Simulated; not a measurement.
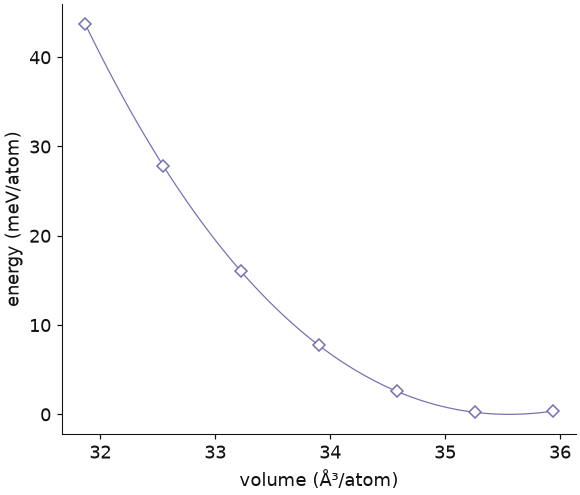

The figure shows the energy against volume for AgI, space group F-43m (No. 216).

Starting cell:
```cif
data_structure
_symmetry_space_group_name_H-M 'P 1'
_symmetry_Int_Tables_number 1
_cell_length_a 4.5771
_cell_length_b 4.5771
_cell_length_c 4.5771
_cell_angle_alpha 60.000
_cell_angle_beta 60.000
_cell_angle_gamma 60.000
_cell_volume 67.80
loop_
_atom_site_label
_atom_site_type_symbol
_atom_site_fract_x
_atom_site_fract_y
_atom_site_fract_z
_atom_site_occupancy
I1 I 0.75000 0.75000 0.75000 1
Ag1 Ag 0.00000 0.00000 0.00000 1
```

How it was computed, with an electronic-structure code: plane-wave DFT, no spin polarisation; energies at scaled volumes of the given cell, shape and fractions fixed, counted from the fit's minimum, third-order Birch-Murnaghan fit. Level: r2SCAN.

- k mesh: 7×7×7
- occupations: Fermi–Dirac
- smearing width: 0.05 eV
- potentials: built-in PAW
- wave cutoff: 500 eV
- density cutoff: 2000 eV

This calculation gives: equilibrium volume 35.56 Å³/atom and bulk modulus 29.1 GPa.

Now the level changes from r2SCAN to PBEsol. The second calculation uses wave cutoff 420.0 eV. What happens?

The equilibrium volume falls from 35.56 to 33.55 Å³/atom (−5.7 %) and the bulk modulus rises from 29.1 to 34.2 GPa (+18 %).

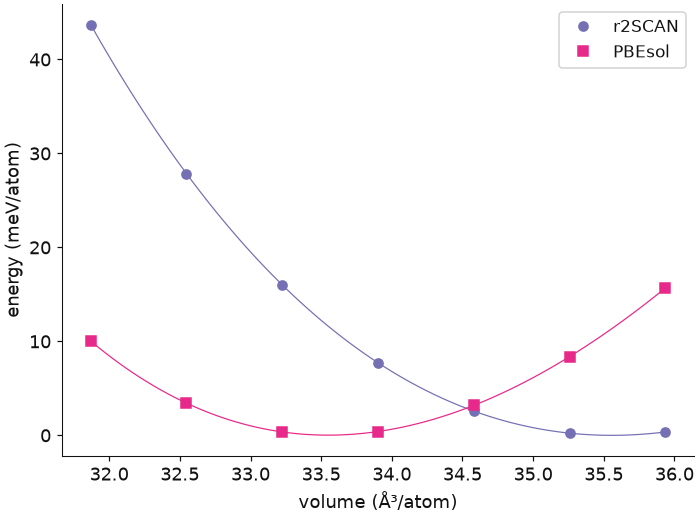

The two results together.

V0 and the bulk modulus come from third-order Birch–Murnaghan fits.

Wall time of the runs with 2 atoms in the input: PBEsol single point (7 runs), 3.7 to 6.2 s each; r2SCAN single point (7 runs), 8 to 14 s each; PBEsol equation of state, 33 s; r2SCAN equation of state, 72 s. They ran on 2 threads of Intel Xeon at 2.5 GHz (Skylake/Cascade Lake). The times give a sense of scale, and aren't a controlled comparison. The hosts were shared, so the times are rough. The program was a development build.
